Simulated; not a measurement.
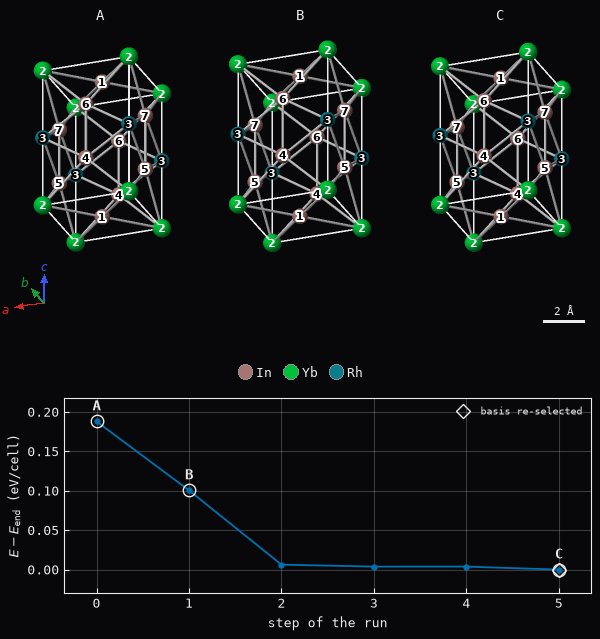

Frames of a relaxation of crystalline YbIn₅Rh (set up in P4/mmm), marked on the history of the run. A ball-and-stick model of the cell of the calculation, seen from a free direction.

The start goes back to a measured structure.

Level of theory: DFT, PAW plane waves, PBE. Settings: plane-wave cutoff 420 eV; k-point mesh 5 × 5 × 3; occupations methfessel paxton; smearing width 0.0839 eV; collinear spin; cell and atoms relaxed; force threshold 0.03 eV/Å; at most 80 steps.

> Describe the path.

The atoms keep their places relative to the cell (all moves are under 0.005 Å). The volume changes by +7.4 %, with a = b 4.560 → 4.663 Å (+2.3 %), c 7.385 → 7.589 Å (+2.8 %). Some distances before and after: In4–In6 2.943 → 3.028 Å, Yb2–In4 3.183 → 3.261 Å, In1–Yb2 3.225 → 3.297 Å, Rh3–In4 2.714 → 2.780 Å. The space group stays P4/mmm (No. 123). The energy falls by 0.188 eV per cell of the calculation in 4 accepted moves (5 points after the start). Largest force component: 0.28 eV/Å at the start, 0.0013 eV/Å at the end. Pressure: 5.58 GPa at the start and −0.01 GPa at the end. At 1 point the geometry stayed and the basis and grid were re-selected for the new cell (energy shift of 3.8 meV per cell of the calculation at most each time). The run took 56 s on 2 threads of Arm Neoverse V2 (shared host), peak memory 0.62 GiB. Energy changes below include the shifts from bases selected anew. From step 0 to 1: In atoms move most (0.03 Å), volume +12.6 %, energy −87.4 meV per cell of the calculation. From step 1 to 5: In atoms move most (0.03 Å), volume −4.6 %, energy −0.101 eV per cell of the calculation.

Limits of the set-up: 4f states are treated without a Hubbard U.
